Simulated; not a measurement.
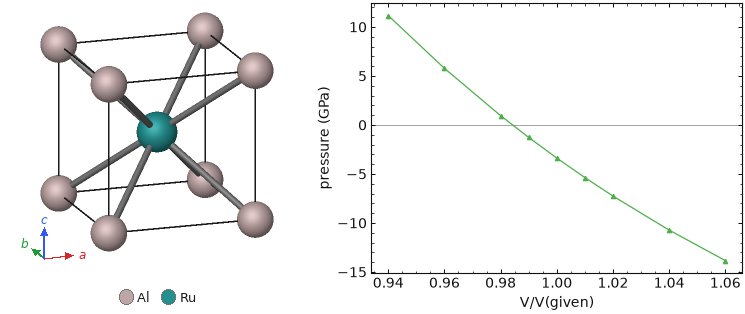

Method: periodic Kohn-Sham DFT of a crystal at fixed atoms, scaled to the stated factor times the given cell; pressure positive in compression. Level: PBEsol.

- method: frozen-core PAW
- relativity: scalar
- k mesh: 12×12×12
- occupations: Fermi–Dirac
- smearing width: 0.05 eV
- wave cutoff: 420 eV
- PAW set: soft_2

Cell as given: a = 2.992 Å, b = 2.992 Å, c = 2.992 Å, α = 90.00°, β = 90.00°, γ = 90.00°; 2 atoms.

Pressure against V/V(given) for AlRu, space group Pm-3m (No. 221). The conventional cell is drawn beside the plot.

V(given) is 13.39 Å³/atom.

The pressure falls from 11.2 GPa at V/V(given) 0.94 to −13.8 GPa at 1.06, and changes sign near 0.98. The volume at zero pressure from a fit of the pressures is 13.2 Å³/atom. The bulk modulus from that fit is 220 GPa.

Keep in mind: PAW files made with PBE.

Time and hardware: 9 timed runs behind this (inputs of 2 atoms) took 2.9 to 12 s of wall time each (median 3.2 s), on one thread of Arm Neoverse V2. The hosts were shared, so the times are rough. The program was a development build.
